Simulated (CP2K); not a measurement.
**Energy of PdTe along an even scaling of the cell**

System: PdTe (4 atoms in the cell).
Method: Kohn-Sham DFT of a periodic cell, PBEsol, GTH-PBE with UZH-TZVP basis, no spin polarisation (CP2K 2026.2).

The 6 runs differ only in the geometry, by an even scaling of the cell at fixed fractional positions. The structure derives from an entry of the Crystallography Open Database.

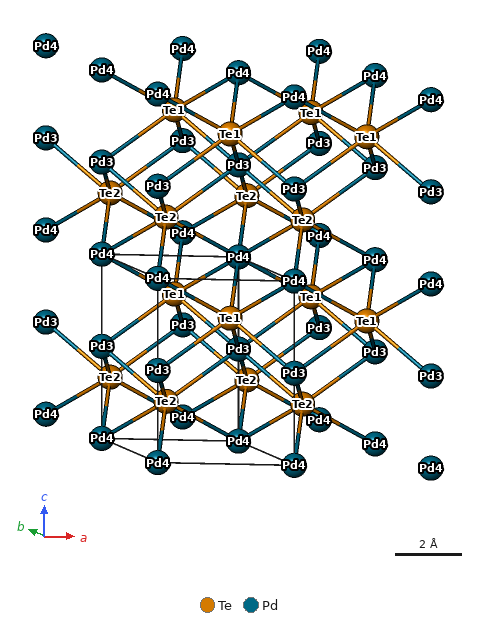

Figure 1. The structure of run 4 (ball-and-stick view of the cell of the calculation, repeated 2 × 2 × 2, seen slightly off an axis; atoms are numbered from 1 in the order of the input).

### Input of run 4
```
&GLOBAL
  PROJECT tepd_eos
  RUN_TYPE ENERGY_FORCE
  PRINT_LEVEL LOW
&END GLOBAL
&FORCE_EVAL
  METHOD QS
  STRESS_TENSOR ANALYTICAL
  &DFT
    BASIS_SET_FILE_NAME BASIS_MOLOPT_UZH
    POTENTIAL_FILE_NAME POTENTIAL_UZH
    WFN_RESTART_FILE_NAME previous-RESTART.kp
    &MGRID
      CUTOFF 500
      REL_CUTOFF 60
      NGRIDS 4
    &END MGRID
    &QS
      METHOD GPW
      EPS_DEFAULT 1.0E-10
    &END QS
    &KPOINTS
      SCHEME MONKHORST-PACK 7 7 5
      GAMMA_CENTERED T
      SYMMETRY T
      SYMMETRY_BACKEND SPGLIB
    &END KPOINTS
    &SCF
      SCF_GUESS RESTART
      EPS_SCF 1.0E-6
      MAX_SCF 100
      ADDED_MOS 20
      CHOLESKY OFF
      EPS_EIGVAL 1.0E-7
      &DIAGONALIZATION ON
        ALGORITHM STANDARD
      &END DIAGONALIZATION
      &MIXING ON
        METHOD BROYDEN_MIXING
        ALPHA 0.4
        BETA 1.5
        NBUFFER 8
      &END MIXING
      &SMEAR ON
        METHOD FERMI_DIRAC
        ELECTRONIC_TEMPERATURE [K] 580.226
      &END SMEAR
    &END SCF
    &XC
      &XC_FUNCTIONAL
        &GGA_X_PBE_SOL
        &END GGA_X_PBE_SOL
        &GGA_C_PBE_SOL
        &END GGA_C_PBE_SOL
      &END XC_FUNCTIONAL
    &END XC
    &PRINT
      &KPOINTS ON
      &END KPOINTS
      &MULLIKEN ON
      &END MULLIKEN
      &MO ON
        ENERGIES T
        OCCUPATION_NUMBERS T
        &EACH
          QS_SCF 0
        &END EACH
        ADD_LAST NUMERIC
      &END MO
    &END PRINT
  &END DFT
  &SUBSYS
    &CELL
      ABC 4.1795981524 4.1795981524 5.7094633464
      ALPHA_BETA_GAMMA 90.0000000000 90.0000000000 119.9999999999
      PERIODIC XYZ
    &END CELL
    &COORD
      SCALED
      Te  0.6666666667 0.3333333333 0.7500000000
      Te  0.3333333333 0.6666666667 0.2500000000
      Pd  0.0000000000 0.0000000000 0.5000000000
      Pd  0.0000000000 0.0000000000 0.0000000000
    &END COORD
    &KIND Te
      BASIS_SET TZVP-MOLOPT-PBE-GTH-q6
      POTENTIAL GTH-PBE-q6
    &END KIND
    &KIND Pd
      BASIS_SET TZVP-MOLOPT-PBE-GTH-q18
      POTENTIAL GTH-PBE-q18
    &END KIND
    &PRINT
      &ATOMIC_COORDINATES ON
      &END ATOMIC_COORDINATES
      &CELL ON
      &END CELL
      &SYMMETRY ON
      &END SYMMETRY
    &END PRINT
  &END SUBSYS
  &PRINT
    &FORCES ON
    &END FORCES
    &STRESS_TENSOR ON
    &END STRESS_TENSOR
  &END PRINT
&END FORCE_EVAL
```

Command:
```bash
OMP_NUM_THREADS=1 mpirun -n 4 cp2k.psmp -i tepd_eos.inp -o tepd_eos.out
```

Run 5 has the same physical settings and fractional positions; its lattice vectors (Å) are:
```
   4.206739    0.000000    0.000000
  -2.103370    3.643143    0.000000
   0.000000    0.000000    5.746539
```

### Results, with one run withheld

| run | volume per atom (Å³) | free energy per atom, from the lowest run given (meV) | pressure (GPa) |
| --- | --- | --- | --- |
| 1 | 19.900 | 65.62 | 12.45 |
| 2 | 20.324 | 37.33 | 9.03 |
| 3 | 20.747 | 17.58 | 5.98 |
| 4 | 21.594 | 0.00 | 0.87 |
| 5 | 22.018 | ? | ? |
| 6 | 22.441 | 6.47 | −3.16 |

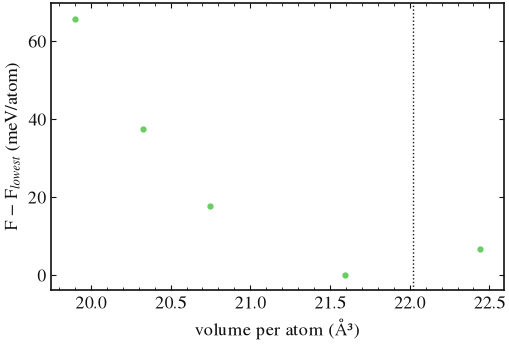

Figure 2. Free energy per atom of the runs given; the dotted line marks run 5.

Estimate the energy of run 5 from the others.

A cubic polynomial in V^(−2/3) (the Birch–Murnaghan form), fitted to the 5 runs given, misses them by at most 0.01 meV per atom. With x = V^(−2/3) − 0.13151 Å⁻², it reads F = 10.345 + 6763 x + 1.0714e+06 x² + 4.0428e+06 x³ (meV per atom). At run 5 it gives 0.57 meV per atom, and the run itself gives 0.58. The slope of the fit gives a pressure −dF/dV of −1.27 GPa there, and the run prints −1.27 GPa. The fit has its minimum at 21.761 Å³ per atom, where V d²F/dV² gives 111 GPa. Cell shape and fractional positions are held, so this is the stiffness under even scaling; the relaxed bulk modulus wasn't computed.

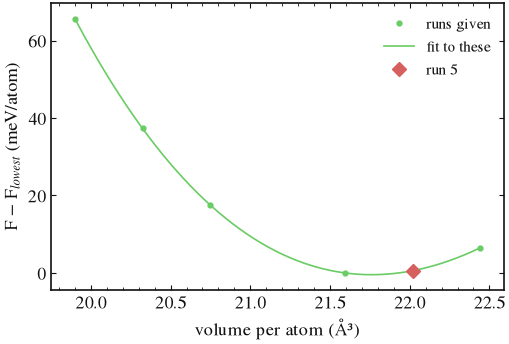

Figure 3. The fit and the withheld run.

### Some lines of the output (run 5)
```
[...]
 CELL| Volume [angstrom^3]:                                            88.070030
 CELL_REF| Volume [angstrom^3]:                                        88.070030
                        Smear method:                                FERMI_DIRAC
  Step     Update method      Time    Convergence         Total energy    Change
  Fermi energy:                                                 0.34268036648752
  Total energy:                                              -269.37492828149129
  Total energy (extrapolated to T->0):                       -269.37461673699175
 MO| E(Fermi):            0.342680 a.u.          9.324807 eV
```

Run times: 6 timed runs behind this (PBEsol single point; inputs of 4 atoms) took 15 to 24 s of wall time each (median 17 s), on 4 MPI ranks of Arm Neoverse V1. The hosts were shared, so the times are rough.
